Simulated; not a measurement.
The coordinates of a crystal:

```
Cu O
1.0
     3.06969    0.00000    0.00000
    -1.53484    2.65843    0.00000
     0.00000    0.00000    6.19941
Cu O
3 3
Direct
  0.33333 0.66667 0.65848
  0.00000 0.00000 0.99182
  0.66667 0.33333 0.32515
  0.33333 0.66667 0.17485
  0.00000 0.00000 0.50818
  0.66667 0.33333 0.84152
```

**Work out the structure from the coordinates.**

Chemical formula CuO. Its lattice is rhombohedral (trigonal R), its space group R3m (No. 160). One cell contains 3 Cu, 3 O, 6 atoms in all. Around each Cu lie six O in a distorted octahedral arrangement at 2.00 to 2.10 Å. The neighbours of O are six Cu in a distorted octahedral arrangement at 2.00 to 2.10 Å. Some metal-metal contacts may not be counted. The bonds build a three-dimensional framework.

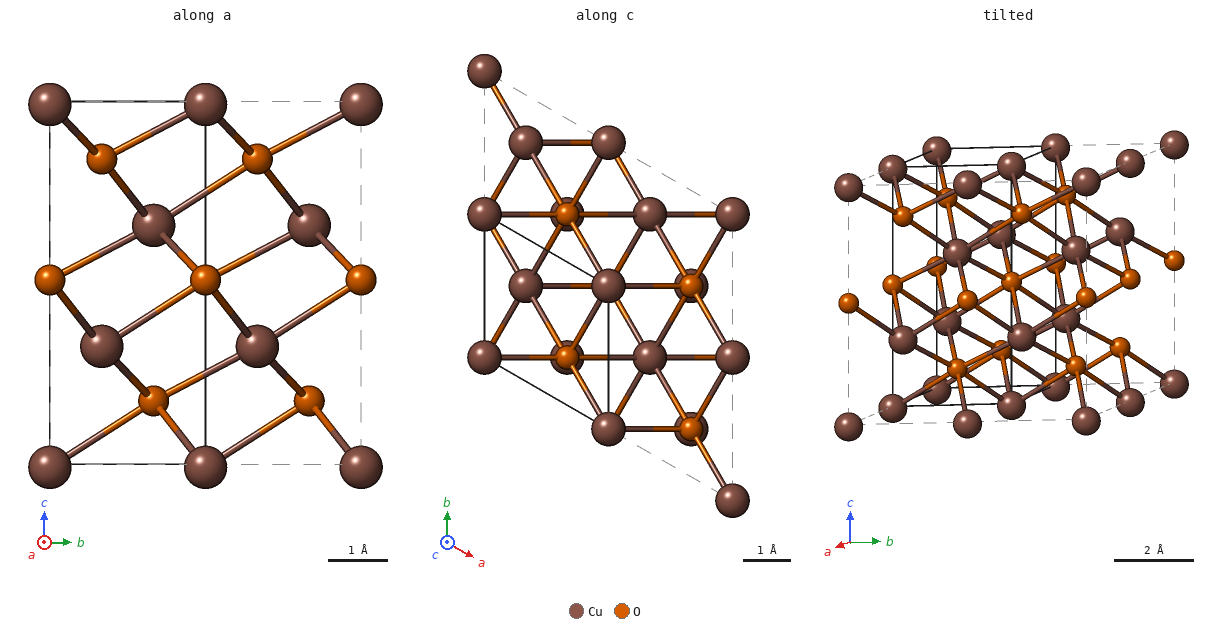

This ball-and-stick model is shown along the a axis, along the c axis and slightly off an axis. A block of 2×2×1 cells is shown, with one conventional unit cell in solid outline.

The structure was taken from a structure listed in the Materials Project. The cell was then strained or its atoms displaced on purpose. It was run through an electronic-structure code as a DFT input.

At this level of theory the cell isn't at rest (compressed, at 28 GPa), so its distances can differ from those at equilibrium, the more so the softer the solid.

Run time: the PBE single point behind this (2 atoms in its input) took 36 s of wall time on one thread (processor not recorded). Launch command: `dft run input.yaml --threads 1 --pin off --max-ram 2560MiB --backend cpu --events-out ev --progress --plain --runs-dir out`. The program was a development build.
